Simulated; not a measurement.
# VS2 (P-3m1): further runs, part 2 of 2

The steps go on from the part before.

### 5 Band structure, LDA, collinear spin, ferromagnetic start

The input, input.yaml:

```yaml
crystal:
  lattice:
    - [3.2696652275, 0.0, 0.0]
    - [-1.6348326138, 2.8316131489, 0.0]
    - [0.0, 0.0, 5.93307177]
  atoms:
    - { symbol: V, position: [0.0, 0.0, 0.0], spin: 2.0 }
    - { symbol: S, position: [0.3333333333, 0.6666666667, 0.23937667] }
    - { symbol: S, position: [0.6666666667, 0.3333333333, 0.76062333] }
hamiltonian:
  xc: lda
  pseudopotentials: { kind: paw }
magnetization:
  spin_polarized: true
kpoints:
  mp_grid: { grid: [9, 9, 5] }
  band_path:
    path:
      - [[0.0, 0.0, 0.0], [0.5, 0.0, 0.0], [0.3333333333, 0.3333333333, 0.0], [0.0, 0.0, 0.0], [0.0, 0.0, 0.5], [0.5, 0.0, 0.5], [0.3333333333, 0.3333333333, 0.5], [0.0, 0.0, 0.5]]
      - [[0.5, 0.0, 0.5], [0.5, 0.0, 0.0]]
      - [[0.3333333333, 0.3333333333, 0.0], [0.3333333333, 0.3333333333, 0.5]]
    npoints: 14
scf:
  occupations: { method: fermi_dirac, width: 0.05 }
  n_extra_bands: 7
output:
  forces: true
  stress: true
  eigenvalues: true
  fatbands: true
  write_density: true
  write_potential: true
  elf: true
  volumetric_format: npy
```

Potentials or basis: built-in PAW.

Launch:

```
$ dft run input.yaml --threads 2 --pin off --max-ram 5632MiB --backend cpu --events-out ev --progress --plain --runs-dir out
```

What it wrote:

```text
Warning: RAYON_NUM_THREADS=2 ignored (pool sized by the plan → 2); use --threads N
scf.n_extra_bands = 7 over 13 filled bands (N_el = 25.0): the run solves 20 bands
Engine: dft, x86_64-unknown-linux-gnu
Pseudopotentials: kind: paw
Pseudopotential: V, paw, valence charge 13, recommended cutoff 420 eV (normal), V.paw
Pseudopotential: S, paw, valence charge 6, recommended cutoff 420 eV (normal), S.paw
Functional definition: SPW92
  exchange = slater_x
  correlation = pw_c
Crystal: 3 atoms, lattice volume = 54.931 Å³
Basis set: ecut = 420 eV, 1087 PW (Γ)
Bands: 20, of which v1, the nominal top of the filled ones, is band 13 counted from 1 (12 counted from 0)
Symmetry: 12 space group operations
Space group: P-3m1 (ITA 164), of the structure as read, at distance tolerance 3.8e-5 Å
Magnetic group: BNS 164.85 (UNI 1315), of the structure as read, at distance tolerance 3.8e-5 Å
k-points: 50 of 405
Non-local potential: V, projectors of the file, l = 0: 3, l = 1: 2, l = 2: 3, l = 3: 1
Non-local potential: S, projectors of the file, l = 0: 2, l = 1: 2, l = 2: 2
PAW form: soft (Blöchl's): semilocal exchange-correlation on the pseudo side does not see the compensation charge
PAW frozen core: V, regenerated for the run's functional, and the local potential with it (the file was generated under x = pbe(κ = 0.804, μ = 0.2195149727645171), c = pbe(β = 0.06672455060314922))
PAW frozen core: S, regenerated for the run's functional, and the local potential with it (the file was generated under x = pbe(κ = 0.804, μ = 0.2195149727645171), c = pbe(β = 0.06672455060314922))
PAW one-centre angular grid: V, 590 points (default); XC on 64 Gauss nodes
PAW one-centre angular grid: S, 110 points (default); XC on 64 Gauss nodes
Initial density: superposition of atomic densities (chi_scale 0.1, normalization cell, long waves kept (reshape's long-wave potential 0.05 eV rms))
Starting moments: Σ|m| = 2 μB on 1 of 3 sites
Initial wavefunctions: pseudopotential atomic-orbital guess
Functional: x = slater, c = lda
SCF iter   1: F=—  HF=-4603.449371 eV  |F-HF|=—  |Δ(HF+E_count)|=         —  Δρ=7.49e-2 (↑7.49e-2 ↓4.48e-2)  dr2=2.28e0  dr2_m=1.55e0  M=0.471 μB ∫|m|=0.539 μB  β_m=0.30  ethr=3.10e-3  ⟨swp⟩=5.6  Hψ=9932  notcnv=0  defer=9
Mixer restart at iter 1: flushing history
preconditioner: auto → Kerker (q_TF=auto, 2.393 Å⁻¹)  [metal: Δε(μ)=0.015 eV  Ē_g=9.801 eV  σ=0.050 eV  W_gap=0.08  n_scr=10 (ndim 8)  ℏωp=20.7 eV  f_vac=0.002  D(μ)=2.06/eV (n_scr^D=22)]
spin=Collinear: Kerker preconditioning applied to the charge; magnetization (m = ρ↑ − ρ↓) channel mixes plain (no charge-response kernel on spin).
SCF iter   2: F=—  HF=-4602.512005 eV  |F-HF|=—  |Δ(HF+E_count)|=   9.37e-1  Δρ=4.05e-2 (↑4.05e-2 ↓3.58e-2)  dr2=1.45e0  dr2_m=6.14e-1  M=0.564 μB ∫|m|=0.642 μB  β_m=0.52  ethr=3.10e-3  ⟨swp⟩=2.3  Hψ=3680  notcnv=0  defer=113
SCF iter   3: F=—  HF=-4602.330322 eV  |F-HF|=—  |Δ(HF+E_count)|=   1.82e-1  Δρ=1.68e-2 (↑9.62e-3 ↓1.68e-2)  dr2=7.62e-1  dr2_m=6.11e-2  M=0.529 μB ∫|m|=0.628 μB  β_m=0.76  ethr=3.10e-3  ⟨swp⟩=2.2  Hψ=3000  notcnv=0  defer=115
SCF iter   4: F=—  HF=-4602.148952 eV  |F-HF|=—  |Δ(HF+E_count)|=   1.81e-1  Δρ=5.30e-3 (↑5.30e-3 ↓3.96e-3)  dr2=6.40e-2  dr2_m=8.38e-4  M=0.382 μB ∫|m|=0.453 μB  β_m=0.88  ethr=3.05e-3  ⟨swp⟩=2.5  Hψ=3258  notcnv=0  defer=114
SCF iter   5: F=—  HF=-4602.202294 eV  |F-HF|=—  |Δ(HF+E_count)|=   5.33e-2  Δρ=3.78e-3 (↑3.78e-3 ↓2.02e-3)  dr2=2.41e-2  dr2_m=6.85e-4  M=0.371 μB ∫|m|=0.431 μB  β_m=0.94  ethr=2.56e-4  ⟨swp⟩=2.8  Hψ=4035  notcnv=0  defer=103
SCF iter   6: F=—  HF=-4602.203485 eV  |F-HF|=—  |Δ(HF+E_count)|=   1.19e-3  Δρ=1.44e-3 (↑1.22e-3 ↓1.44e-3)  dr2=6.67e-3  dr2_m=8.81e-6  M=0.376 μB ∫|m|=0.437 μB  β_m=0.97  ethr=9.63e-5  ⟨swp⟩=2.5  Hψ=3598  notcnv=0  defer=103
SCF iter   7: F=—  HF=-4602.203864 eV  |F-HF|=—  |Δ(HF+E_count)|=   3.79e-4  Δρ=3.51e-4 (↑3.51e-4 ↓2.00e-4)  dr2=2.11e-4  dr2_m=4.96e-6  M=0.357 μB ∫|m|=0.413 μB  β_m=0.98  ethr=2.67e-5  ⟨swp⟩=2.4  Hψ=3134  notcnv=0  defer=103
SCF iter   8: F=—  HF=-4602.203847 eV  |F-HF|=—  |Δ(HF+E_count)|=   1.70e-5  Δρ=1.04e-4 (↑5.27e-5 ↓1.04e-4)  dr2=1.16e-5  dr2_m=1.87e-6  M=0.356 μB ∫|m|=0.412 μB  β_m=0.99  ethr=8.42e-7  ⟨swp⟩=2.3  Hψ=2904  notcnv=0  defer=103
SCF iter   9: F=—  HF=-4602.203849 eV  |F-HF|=—  |Δ(HF+E_count)|=   2.13e-6  Δρ=8.46e-5 (↑8.46e-5 ↓5.42e-5)  dr2=1.56e-6  dr2_m=2.31e-6  M=0.354 μB ∫|m|=0.409 μB  β_m=1.00  ethr=4.64e-8  ⟨swp⟩=2.5  Hψ=2825  notcnv=0  defer=103
SCF iter  10: F=—  HF=-4602.203849 eV  |F-HF|=—  |Δ(HF+E_count)|=   2.42e-7  Δρ=3.61e-5 (↑3.61e-5 ↓1.21e-5)  dr2=9.70e-7  dr2_m=2.57e-7  M=0.352 μB ∫|m|=0.408 μB  β_m=1.00  ethr=6.22e-9  ⟨swp⟩=2.3  Hψ=2736  notcnv=0  defer=103
SCF iter  11: F=—  HF=-4602.203849 eV  |F-HF|=—  |Δ(HF+E_count)|=   1.61e-7  Δρ=1.30e-5 (↑1.30e-5 ↓2.64e-6)  dr2=9.71e-8  dr2_m=2.85e-8  M=0.352 μB ∫|m|=0.407 μB  β_m=1.00  ethr=3.88e-9  ⟨swp⟩=1.3  Hψ=2120  notcnv=0  defer=103
SCF iter  12: F=—  HF=-4602.203849 eV  |F-HF|=—  |Δ(HF+E_count)|=   1.24e-8  Δρ=4.18e-6 (↑2.93e-6 ↓4.18e-6)  dr2=2.53e-9  dr2_m=6.25e-9  M=0.352 μB ∫|m|=0.407 μB  β_m=1.00  ethr=3.89e-10  ⟨swp⟩=2.2  Hψ=2578  notcnv=0  defer=103
SCF iter  13: F=—  HF=-4602.203849 eV  |F-HF|=—  |Δ(HF+E_count)|=  4.38e-10  Δρ=8.61e-7 (↑3.38e-7 ↓8.61e-7)  dr2=1.28e-9  dr2_m=3.91e-11  M=0.352 μB ∫|m|=0.407 μB  β_m=1.00  ethr=1.01e-11  ⟨swp⟩=2.4  Hψ=3129  notcnv=0  defer=103
SCF iter  14: F=-4602.203849 eV  HF=-4602.203849 eV  |F-HF|=6.91e-11  |Δ(HF+E_count)|=  4.00e-11  Δρ=2.02e-7 (↑1.01e-7 ↓2.02e-7)  dr2=8.77e-11  dr2_m=1.55e-12  M=0.352 μB ∫|m|=0.407 μB  ethr=5.13e-12  ⟨swp⟩=11.0  Hψ=10466  notcnv=0
SCF 1 converged in 14 iterations: F = -4602.203849 eV  dr2 = 8.77e-11
NSCF: frozen V_eff on 129 k-points
SCF converged after 14 iterations
Magnetization: 0.3516 μB (12.6758 up, 12.3242 down)
Absolute magnetization: 0.4065 μB (∫|ρ↑−ρ↓|, with the PAW one-centre terms)
Spin contamination: 0.0042 ħ² per cell (⟨S²⟩ above its minimum at these occupations)
Per-site moments (μB) at R_I (Å): [(0.29879681433435484, 0.9744651339021521), (-0.005355748189162109, 0.9744651339021525), (-0.005355748189162056, 0.9744651339021521)]
Free energy (F): -4602.203849 eV
Harris-Foulkes:  -4602.203849 eV  (|F-HF|=6.91e-11)
Internal energy: -4602.182852 eV  (E = F + TS)
E sigma→0 (E₀):  -4602.193351 eV
Entropy (-TS):   -0.020996 eV (-6.999 meV/atom)
Fermi energy:    7.990110 eV
--- Per-component energies (eV) ---
  E_band       = -248.728243
  E_kinetic    = 547.877984
  E_local      = -2099.084372  (includes V_loc(G=0)·N_el)
  E_nonlocal   = 16.611148
  E_hartree    = 916.494230
  E_xc         = -321.244957
  E_vxc        = -339.547931  (∫ρ·V_xc dr)
  E_paw        = -2197.912469  (= ΣΔE_a)
  E_vpaw       = -207.574263  (= ΣTr[D̂ρ^β])
  E_aug_tail   = 0.000250  (compensation charges beyond the density's cutoff)
  E_ewald      = -1465.577212
  E_core_change = 0.652545  (= ΣΔE_core)
  E_smearing   = -0.020996  (= −TS)
  E_closure    = -0.000000  (closes the sum)
  Σ components = -4602.203849   (vs F -4602.203849, Δ=0.00e0)
--- Forces (eV/Å), atoms counted from 1 ---
  atom   1  V      0.00000000    -0.00000000     0.00000000
  atom   2  S     -0.00000000     0.00000000    -0.24445547
  atom   3  S      0.00000000    -0.00000000     0.24445547
  max |Σ_I F_I| component: 5.55e-17 eV/Å
--- Stress (GPa, compression-positive) ---
      -10.567147      -0.000000      -0.000000
       -0.000000     -10.567147       0.000000
        0.000000       0.000000      -4.478292
  P = ⅓ Tr σ = -8.5375 GPa (-85.375 kbar)
--- Band table (eV; the first three rows and the last of 100) ---
  k-point 0 ↑: bands = ["-56.3751", "-30.5347", "-30.5347", "-30.4499", "-6.3031", "-4.6691", "2.1471", "4.9117", "4.9117", "7.3919", "7.6200", "7.6200", "7.9336", "8.2231", "8.2231", "11.1380", "11.1380", "14.3838", "14.7775", "17.6174"]
  k-point 1 ↑: bands = ["-56.3751", "-30.5347", "-30.5347", "-30.4499", "-6.2340", "-4.7974", "2.4654", "4.9177", "4.9177", "6.5450", "7.6174", "7.6174", "8.1886", "8.1886", "8.3606", "11.1970", "11.1970", "14.4033", "15.3482", "17.6156"]
  k-point 2 ↑: bands = ["-56.3751", "-30.5347", "-30.5347", "-30.4499", "-6.0932", "-5.0289", "3.1721", "4.9274", "4.9274", "5.4449", "7.6134", "7.6134", "8.1343", "8.1343", "8.6057", "11.2920", "11.2920", "14.5538", "16.2979", "17.6053"]
  k-point 49 ↓: bands = ["-56.0432", "-30.3134", "-30.3134", "-30.0940", "-4.0560", "-4.0560", "3.1880", "3.1880", "3.5229", "4.6615", "5.3471", "5.3471", "8.7097", "8.9186", "8.9186", "10.9947", "10.9947", "15.5264", "15.5264", "15.6412"]
```

It took 8.1 s on 2 threads of Intel Xeon Platinum 8175M at 2.50GHz (Skylake/Cascade Lake), shared host; peak memory 0.42 GiB.

What came out:

- Free energy: -4602.2038 eV
- Pressure: -8.5 GPa
- Largest force: 0.244 eV/Å
- Band gap on the k mesh: none (metal or under the smearing width)
- Net moment: 0.35 μB per cell
- Absolute moment: 0.41 μB per cell
- Site moments: V +0.30; S -0.01 μB

Forces in eV/Å, atoms in the order of the input:
```
V    0.000  0.000  0.000
S    0.000  0.000 -0.244
S    0.000  0.000  0.244
```

Levels at the corners of the path, in eV from the Fermi level:
Spin up:
| point | band 10 | band 11 | band 12 | band 13 | band 14 | band 15 | band 16 | band 17 |
| --- | --- | --- | --- | --- | --- | --- | --- | --- |
| Γ | -0.60 | -0.37 | -0.37 | -0.06 | 0.23 | 0.23 | 3.15 | 3.15 |
| M | -3.04 | -2.82 | -1.55 | -0.58 | 0.57 | 1.10 | 3.06 | 3.26 |
| K | -2.97 | -2.97 | -2.95 | 0.42 | 0.94 | 0.94 | 2.30 | 2.30 |
| Γ | -0.60 | -0.37 | -0.37 | -0.06 | 0.23 | 0.23 | 3.15 | 3.15 |
| A | -2.78 | -0.38 | -0.38 | 0.14 | 0.14 | 0.64 | 3.32 | 3.32 |
| L | -3.13 | -1.74 | -1.35 | -0.89 | 0.57 | 1.07 | 2.94 | 3.64 |
| H | -3.40 | -2.69 | -2.69 | 0.43 | 0.65 | 0.65 | 2.92 | 2.92 |
| A | -2.78 | -0.38 | -0.38 | 0.14 | 0.14 | 0.64 | 3.32 | 3.32 |
| L | -3.13 | -1.74 | -1.35 | -0.89 | 0.57 | 1.07 | 2.94 | 3.64 |
| M | -3.04 | -2.82 | -1.55 | -0.58 | 0.57 | 1.10 | 3.06 | 3.26 |
| K | -2.97 | -2.97 | -2.95 | 0.42 | 0.94 | 0.94 | 2.30 | 2.30 |
| H | -3.40 | -2.69 | -2.69 | 0.43 | 0.65 | 0.65 | 2.92 | 2.92 |
Spin down:
```
point  band 10  band 11  band 12  band 13  band 14  band 15
    Γ    -0.59    -0.08    -0.08     0.21     0.23     0.23
    M    -2.94    -2.80    -1.54    -0.36     0.87     1.40
    K    -2.92    -2.91    -2.91     0.72     1.20     1.20
    Γ    -0.59    -0.08    -0.08     0.21     0.23     0.23
    A    -2.77    -0.09    -0.09     0.13     0.13     0.90
    L    -3.03    -1.71    -1.34    -0.66     0.87     1.37
    H    -3.38    -2.62    -2.62     0.72     0.90     0.90
    A    -2.77    -0.09    -0.09     0.13     0.13     0.90
    L    -3.03    -1.71    -1.34    -0.66     0.87     1.37
    M    -2.94    -2.80    -1.54    -0.36     0.87     1.40
    K    -2.92    -2.91    -2.91     0.72     1.20     1.20
    H    -3.38    -2.62    -2.62     0.72     0.90     0.90
```

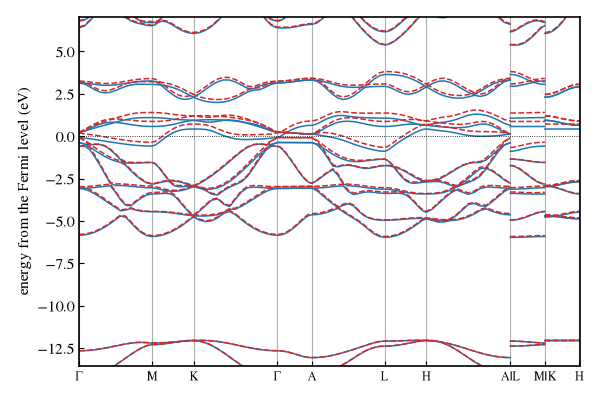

Bands along the path; spin up solid blue, spin down dashed red. Deeper bands lie below the picture.

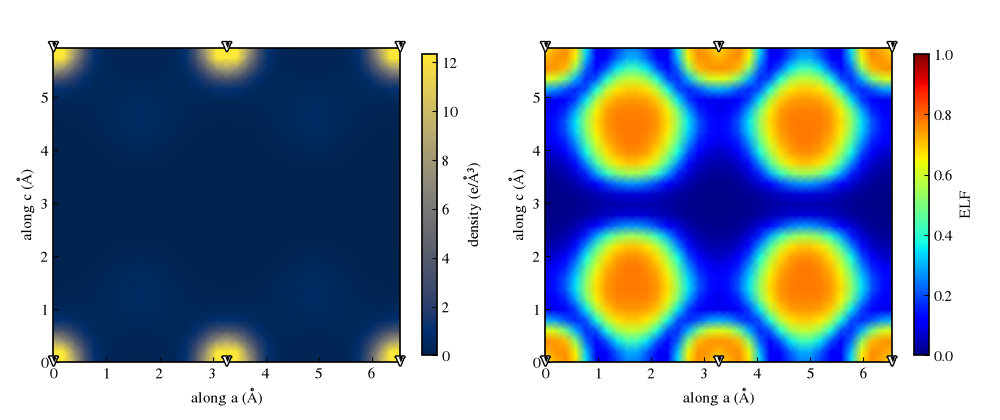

Density (left) and ELF (right) in the ac plane at y = 0.000 (fractional), which holds V. Only atoms in the plane are labelled; the density scale stops at 12.33 e/Å³. Both are smooth PAW fields of the valence electrons: close to the nuclei they are not physical.

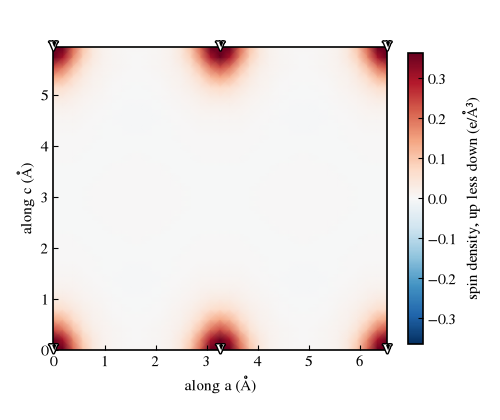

Spin density in the ac plane at y = 0.000 (fractional), which holds V.

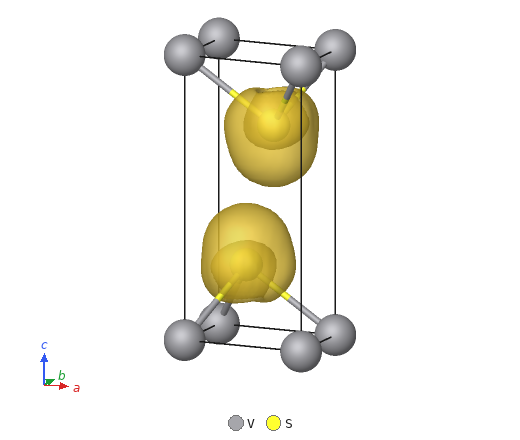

Surface of ELF = 0.80, just under the lower of the main maxima, in one cell; it is cut at the cell's faces.

The highest ELF values outside the cores: 0.93 beside S, off the lines to its neighbours, 1.0 Å from S; 0.86 on the S–V line, 0.8 Å from S.

Caveat: the PAW data sets come from PBE, with cores solved anew for the run's functional, which leaves a small shift of forces and pressure. With open d or f shells a metallic result of LDA can be an artefact of self-interaction; +U or a hybrid may open a gap.

### 6 Overview

| task | level | k mesh | atoms under strain | points for each segment of the path | gap on the mesh (eV) | pressure (GPa) | moment (μB) | largest force (eV/Å) |
| --- | --- | --- | --- | --- | --- | --- | --- | --- |
| phonons | LDA | 7 × 7 × 4 | - | - | none | - | 0.51 | - |
| elastic constants | LDA | 7 × 7 × 4 | relaxed | - | none | -7.2 | 0.50 | - |
| band structure | PBE | 9 × 9 × 5 | - | 14 | none | -0.7 | 0.70 | 0.16 |
| band structure | LDA | 9 × 9 × 5 | - | 14 | none | -8.5 | 0.35 | 0.24 |

Alike in all rows: potentials or basis built-in PAW; spin collinear, ferromagnetic start; cell as given; cutoff (eV) 420; smearing fermi-dirac 0.05 eV.

Every run on the cell as given and a fine mesh finds a metal. The pressure there spans -8.5 GPa (LDA) to -0.7 GPa (PBE); a positive pressure means that this level wants a larger cell, a negative one a smaller.

Caveats: the PAW data sets come from PBE, with cores solved anew for the run's functional, which leaves a small shift of forces and pressure (some runs); some modes are imaginary (some runs); the cell is more than 3 GPa from zero pressure, which shifts response properties (some runs); the elastic tensor has a negative eigenvalue, so either the cell is unstable as it stands or the mesh is too thin (some runs); this functional lacks dispersion, which binds the layers, so the pressure and a relaxed spacing across them are unreliable (some runs).

Total energies depend on the potentials used, so only differences within one code and one set of settings carry meaning.
